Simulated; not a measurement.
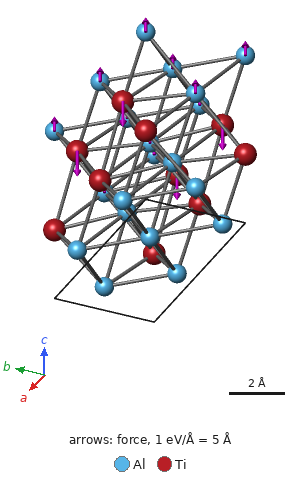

Starting geometry of a slab of composition TiAl3 with the computed forces as purple arrows. A ball-and-stick model of the 2 × 1 repeat of the cell, outlined in the plane, without the vacuum, seen from a free direction.

4 atoms are held fixed.

Theory: DFT PBE, scalar-relativistic, plane waves, PAW; settings changed.

Input file:
```yaml
crystal:
  lattice:
    - [3.9332707208, 0.0, 0.0]
    - [0.0, 4.0077470558, 0.0]
    - [0.0, 0.0, 23.0747359917]
  atoms:
    - { symbol: Al, position: [0.5, 0.0, 0.368368245] }
    - { symbol: Al, position: [0.0, 0.5, 0.368368245] }
    - { symbol: Ti, position: [0.0, 0.0, 0.4505167052] }
    - { symbol: Al, position: [0.5, 0.5, 0.4594089895] }
    - { symbol: Al, position: [0.0, 0.5, 0.5405910105] }
    - { symbol: Ti, position: [0.5, 0.0, 0.5494832948] }
    - { symbol: Al, position: [0.0, 0.0, 0.631631755] }
    - { symbol: Al, position: [0.5, 0.5, 0.631631755] }
basis:
  ecutwfc: 420
  ecutrho_ratio: 8
kpoints:
  mp_grid: { grid: [7, 7, 1] }
hamiltonian:
  xc: pbe
scf:
  occupations: { method: gaussian, width: 0.1 }
  mixing: { algorithm: broyden, beta: 0.2 }
output:
  forces: true
  eigenvalues: true
relax:
  adjacent_minimum: "off"
  f_tol: 0.03
  max_steps: 70
  constraints: [{ sites: [0, 1, 2, 3] }]
efield:
  axis: 3
  dipole_correction: true
  ramp_width: 0.04
```

Launched with:
```bash
dft run input.yaml --threads 2 --pin off --max-ram 5120MiB --backend cpu --events-out ev --progress --plain --runs-dir out
```

Question: What follows when this structure is relaxed?

Answer: It isn't relaxed: the largest force vector, on Ti6, is 0.22 eV/Å. The final displacements follow the starting forces only in part (cosine between the two patterns 0.66). The atom that moves furthest is Al8 (0.065 Å along the normal (+c)). Largest moves by element: Al 0.065 Å, Ti 0.006 Å. The cell stays as it was. Among the contacts that change: Ti6–Al8 2.758 → 2.799 Å, Ti6–Al7 2.731 → 2.770 Å, Ti3–Al5 2.887 → 2.919 Å, Al4–Al5 2.716 → 2.746 Å. Over 1 accepted move (2 points after the start) the energy falls by 8.3 meV per cell of the calculation. The largest force component left free by the constraints goes from 0.22 to 0.028 eV/Å. 1 step only repeated the SCF at the same geometry.

Time and hardware: a run of the calculation behind this (8 atoms in its input) took 16 s on 2 threads of Intel Xeon 6975P-C (Granite Rapids), with a peak memory of 0.84 GiB. The host was shared with other jobs. The program was a development build.
